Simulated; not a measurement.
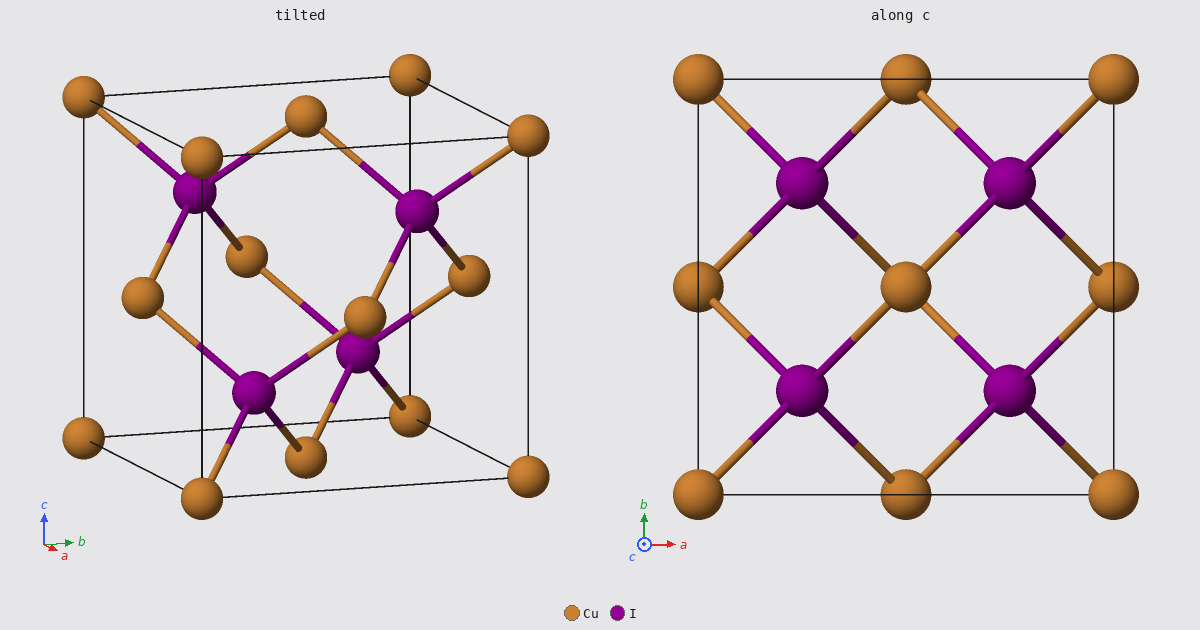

Ball-and-stick representation of a periodic structure, projected slightly off an axis and along the c axis. The lines enclose the conventional unit cell; boundary atoms appear with their images. Cell: a = 6.07 Å, b = 6.07 Å, c = 6.07 Å, α = 90.00°, β = 90.00°, γ = 90.00°.

The structure was taken from a structure as deposited in the Crystallography Open Database, scaled to 100.5 % of the listed volume. The atoms were relaxed in a fixed cell with the program, DFT, PAW plane waves, PBEsol.

Describe the arrangement of the atoms.

Answer. Chemical formula CuI. The symmetry is that of F-43m (No. 216), on a face-centred cubic lattice. This arrangement goes by the name zinc blende (sphalerite type). Counting shared atoms by their share gives 4 Cu, 4 I, or 8 atoms. The neighbours of Cu are four I in a tetrahedral arrangement at about 2.6 Å. Each I atom has four Cu in a tetrahedral arrangement at about 2.6 Å around it. The bonds build a three-dimensional framework.

Level of theory: DFT, PAW plane waves, PBEsol. Settings were a basis cut at 420 eV, k-points about 0.26 Å⁻¹ apart, cold smearing of 0.15 eV, no spin polarisation.

What is the electronic character?

Answer. A semiconductor at this level, with a gap of 0.99 eV on the k-mesh.

What charge does Bader's analysis assign to each element?

Answer. Cu +0.29 e; I -0.29 e.

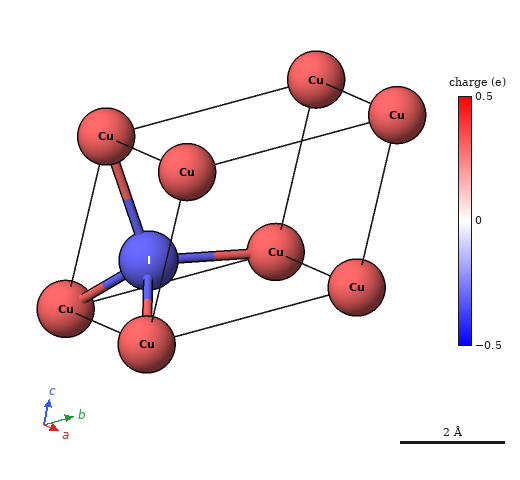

The atoms coloured by those charges. The run's cell of 2 atoms is drawn, so axes and origin can differ from the first picture.

Is this an equilibrium geometry for the method given?

Answer. No. All forces vanish to within 0.01 eV/Å. The pressure is -2.8 GPa, so the cell would contract.

Time and hardware: the run behind this (2 atoms in its input) took 9.2 s on 2 threads (processor not recorded). Command: `dft run input.yaml --threads 2 --pin off --max-ram 2560MiB --backend cpu --events-out ev --progress --plain --runs-dir out`. The program was a development build.
